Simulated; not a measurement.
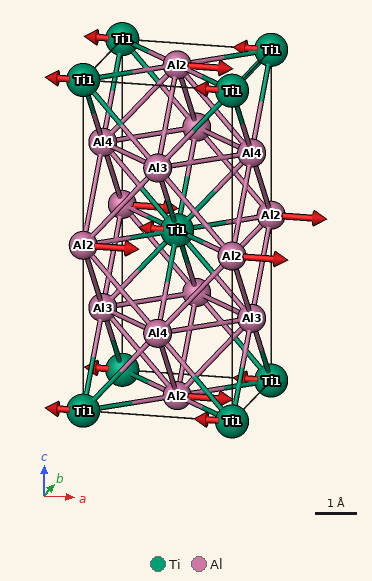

One vibrational mode of crystalline TiAl₃ relaxed at 3 GPa at the zone centre. The red arrows are the displacements of the atoms (eigenvector over the root of the mass), of arbitrary overall length and sign. The picture is a ball-and-stick view of the conventional cell (2 times the calculation's cell), seen slightly off an axis. Lengths and directions refer to the drawn axes.

Theory: DFT LDA, scalar-relativistic, plane waves, PAW.

Input
```yaml
crystal:
  lattice:
    - [-1.8775362069, 1.8775362069, 4.1966387136]
    - [1.8775362069, -1.8775362069, 4.1966387136]
    - [1.8775362069, 1.8775362069, -4.1966387136]
  atoms:
    - { symbol: Ti, position: [0.0, 0.0, 0.0] }
    - { symbol: Al, position: [0.5, 0.5, 0.0] }
    - { symbol: Al, position: [0.75, 0.25, 0.5] }
    - { symbol: Al, position: [0.25, 0.75, 0.5] }
basis:
  ecutwfc: 420
kpoints:
  mp_grid: { grid: [16, 16, 16] }
hamiltonian:
  xc: lda
scf:
  occupations: { method: fermi_dirac, width: 0.15 }
output:
  eigenvalues: true
phonons:
  method: dfpt
  eigenvectors: true
```

Command:
```bash
dft run input.yaml --threads 1 --pin off --max-ram 3072MiB --backend cpu --events-out ev --progress --plain --runs-dir out
```

The frequencies depend somewhat on the k-mesh and the smearing.

### Describe the mode and give its frequency.

This is the E_u mode (doubly degenerate; one member of the set is drawn) at 10.9 THz, the highest optical level, infrared-active by symmetry. The Al (4d) atoms stay at rest; the Al (2b) sublattice moves against the Ti sublattice, along a; the kinetic energy is shared as Al 64 %, Ti 36 %. The crystal is a metal, so free carriers screen the infrared response.

Timing: the LDA phonon run behind this took 16 min of wall time on one thread of Intel Xeon at 2.5 GHz (Skylake/Cascade Lake), with a peak memory of 2 GiB. The host was shared, so the time is rough. The program was a development build.
